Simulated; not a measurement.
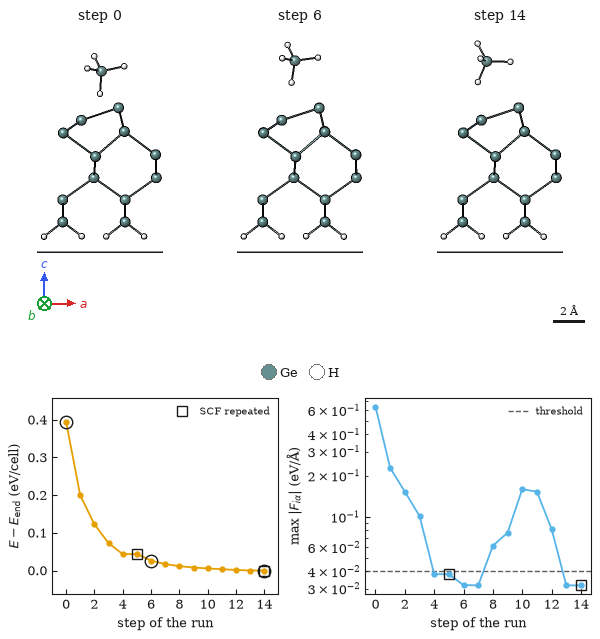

Frames of a constrained relaxation of a slab of composition Ge₂₅H₁₂ (cut from the Fd-3m phase), marked on the history of the run. Style: ball-and-stick. Shown: the cell of the calculation, outlined in the plane, without the vacuum (origin shifted), along the b axis.

Case: 1 GeH4 a cell, inverted, over a hollow Ge-Ge site. The slab is the (1 0 0) face of Ge with GeH4 on it. 12 atoms are held fixed.

Theory: DFT PBE+D3(BJ), scalar-relativistic, plane waves, PAW. (plane-wave cutoff 420 eV; k-point mesh 3 × 3 × 1; occupations gaussian; smearing width 0.1 eV; no spin polarisation; dipole correction; atoms relaxed in a fixed cell; force threshold 0.04 eV/Å; at most 100 steps)

**What happens along the run?**

The largest move is that of an H atom, 1.62 Å at 62° to the normal (+c side). Largest moves by element: H 1.62 Å, Ge 1.15 Å. The lattice vectors keep their values. Near-neighbour distances that change, for instance: Ge–H 1.550 → 1.534 Å, Ge–Ge 2.580 → 2.589 Å, Ge–Ge 2.538 → 2.543 Å, Ge–Ge 2.556 → 2.551 Å. The energy falls by 0.395 eV per cell of the calculation in 12 accepted moves (14 points after the start). Largest force component left free by the constraints: 0.64 eV/Å at the start, 0.032 eV/Å at the end. 2 steps only repeated the SCF at the same geometry. The forces were under the threshold at step 4 (counted from 0), but the run went on from there. From step 0 to 6: an H atom moves most (0.92 Å), energy −0.369 eV per cell of the calculation. From step 6 to 14: an H atom moves most (0.88 Å), energy −26.5 meV per cell of the calculation.

| step | E − E(0), meV/atom | largest force component, eV/Å | note |
| --- | --- | --- | --- |
| 0 | 0.00 | 0.6372 |  |
| 1 | -5.28 | 0.2276 |  |
| 2 | -7.36 | 0.1528 |  |
| 3 | -8.72 | 0.1016 |  |
| 4 | -9.50 | 0.0383 |  |
| 5 | -9.50 | 0.0382 | same geometry, SCF repeated |
| 6 | -9.97 | 0.0318 |  |
| 7 | -10.22 | 0.0317 |  |
| 8 | -10.37 | 0.0617 |  |
| 9 | -10.47 | 0.0768 |  |
| 10 | -10.53 | 0.1593 |  |
| 11 | -10.59 | 0.1528 |  |
| 12 | -10.64 | 0.0814 |  |
| 13 | -10.68 | 0.0317 |  |
| 14 | -10.68 | 0.0317 | same geometry, SCF repeated |

Limits of the set-up: the periodic images lie only 8.1 Å apart, so the values are limited by the cell's size.

Time and hardware: the PBE+D3(BJ) relaxation behind this (37 atoms in its input) took 4.7 min of wall time on 8 threads of Intel Xeon 6975P-C (Granite Rapids), with a peak memory of 7.7 GiB. Launch command: `dft run input.yaml --threads 8 --pin off --max-ram 20480MiB --backend cpu --events-out ev --progress --plain --runs-dir out`. The host was shared with other jobs. The program was a development build.
